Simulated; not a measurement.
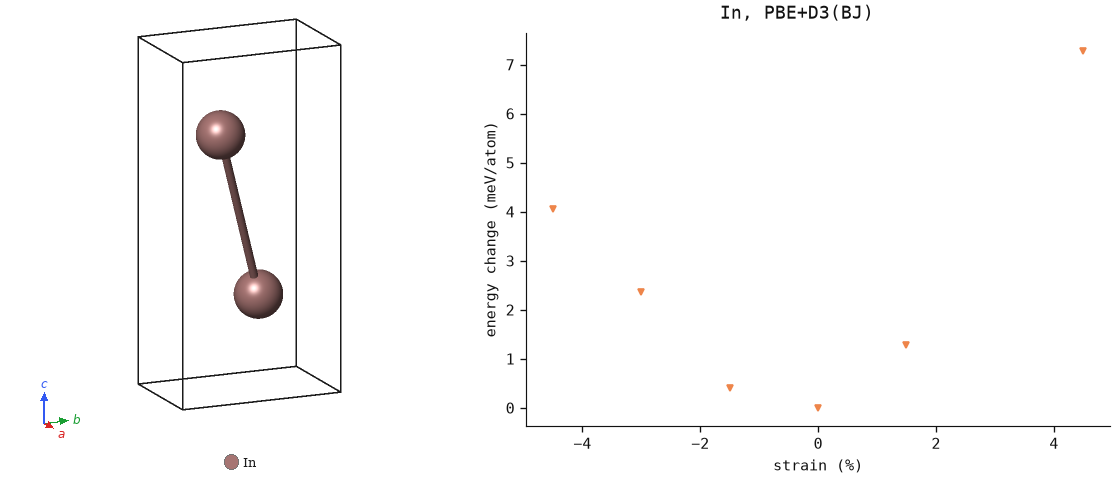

The picture above shows the energy change against strain for In, space group P6_3/mmc (No. 194). The cell is drawn beside the plot.

Cell as given: a = 3.329 Å, b = 3.329 Å, c = 5.468 Å, α = 90.00°, β = 90.00°, γ = 120.00°; 2 atoms.

Calculation: energy, stress and cell of a relaxed crystal along a series of strains, atoms and what the cell freedom names relaxed within the symmetry; plane waves with PAW datasets, Γ-centred k mesh; energies extrapolated to zero smearing. Level: PBE with D3(BJ), no spin polarisation.

```
       setting                              value
   wave cutoff                             420 eV
        k mesh                            15×15×8
   occupations                           Gaussian
smearing width                             0.1 eV
   strain kind                   uniaxial along c
  cell freedom  lengths a and b free, angles held
```

The point at strain 3.0 % is left out of the plot. What does the calculation give there?

| strain (%) | energy change (meV/atom) |
| --- | --- |
| 3.0 | 4.32 |

Caveats: stress is not monotonic along the series.

Wall times with 2 atoms in the input: PBE+D3(BJ) single point, 10 s; PBE+D3(BJ) cell relaxation (6 runs), 59 s to 1.9 min each. They ran on one thread (processor not recorded). The times give a sense of scale, and aren't a controlled comparison. The program was a development build.
